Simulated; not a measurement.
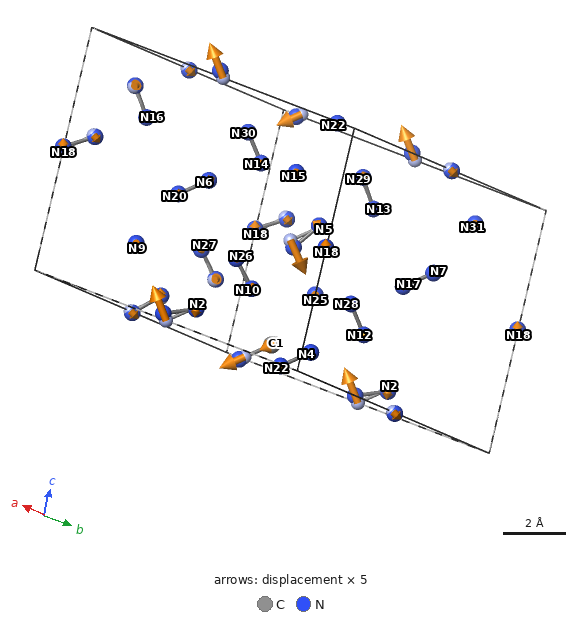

A relaxation of a defect cell of composition CN$_{31}$. The starting structure is drawn faded, the final one solid; orange arrows show the displacements, 5 times their true length.

A ball-and-stick model of the cell of the calculation (origin shifted), seen from a free direction.

Case: C on a N site (f), charge +0, atoms relaxed at the host's cell.

Computed with DFT PBE+D3(BJ), scalar-relativistic, plane waves, PAW. (plane-wave cutoff 420 eV; k-point mesh 2 × 2 × 2; occupations gaussian; smearing width 0.01 eV; mesh shifted by (0.5, 0.5, 0.5); collinear spin; atoms relaxed in a fixed cell; force threshold 0.025 eV/Å; at most 45 steps)

> Which element moves most?

Nitrogen: up to 0.25 Å, against 0.11 Å for carbon.

> What happened in the run?

The largest moves, 0.25 Å, are those of N atoms. By element the largest moves are N 0.25 Å, C 0.11 Å. The lattice vectors keep their values. Near-neighbour distances that change, for instance: C–N 1.102 → 1.172 Å. Over 8 accepted moves (12 points after the start) the energy falls by 0.310 eV per cell of the calculation. Largest force component: 6.5 eV/Å at the start, 0.0011 eV/Å at the end. The line search rejected the trial steps at points 1, 8 of the run, counted from 0. 2 steps only repeated the SCF at the same geometry. The forces were under the threshold at step 6 (counted from 0), but the run went on from there. The run took of the order of 25 core-minutes on a shared host.
